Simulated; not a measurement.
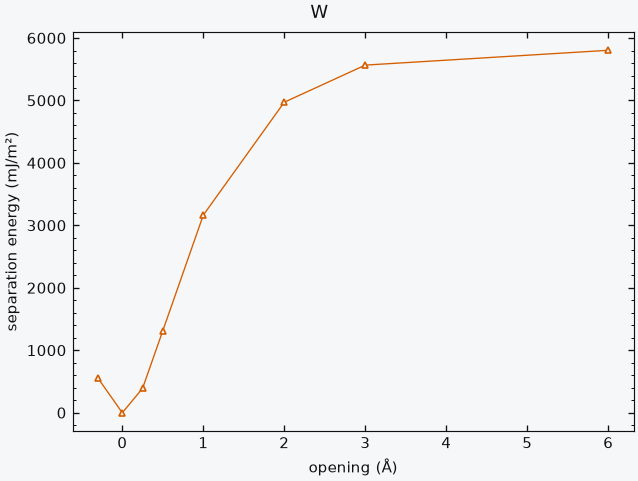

Plotted: separation energy against opening for W, space group Fm-3m (No. 225).

Structure:
```
CELL_PARAMETERS angstrom
2.00858 -2.00858 0.00000
2.00858 0.00000 -2.00858
8.03431 8.03431 8.03431
ATOMIC_POSITIONS crystal
W 0.66667 0.66667 0.08332
W 0.00000 0.00000 0.91665
W 0.33333 0.33333 0.24998
W 0.66667 0.66667 0.58332
W 0.00000 0.00000 0.41665
W 0.33333 0.33333 0.74998
```

Method: rigid opening of a crystal across a plane by lengthening cell vector c along the normal, one cut a cell, unrelaxed, by plane-wave density functional theory with PAW datasets, free energies less that of the undisturbed cell; scalar-relativistic. Level: r2SCAN, no spin polarisation.

wave cutoff 500 eV; k mesh 24×24×5; occupations Gaussian; smearing width 0.15 eV; k shift (0, 0, 0) (mesh steps); start relaxed; height of the cut 0 (fraction of cell vector c).

From this curve and the settings, what does the calculation give for the traction at the same points?

The traction goes from −43.75 GPa at opening −0.30 Å to 0.03 GPa at 6.00 Å, not monotonically, with a high of 41.32 GPa at 0.50 Å.

```csv
opening (Å),traction (GPa)
-0.30,-43.75
0.00,0.00
0.25,29.37
0.50,41.32
1.00,29.09
2.00,9.88
3.00,3.21
6.00,0.03
```

Cost: 8 of the runs behind this (r2SCAN single point; inputs of 6 atoms) took 83 s to 2.1 min of wall time each (median 92 s), on 2 threads of Arm Neoverse V1. Launch command: `dft run input.yaml --threads 2 --pin off --max-ram 5120MiB --backend cpu --events-out ev --progress --plain --runs-dir out`. The hosts were shared, and the program was a development build.
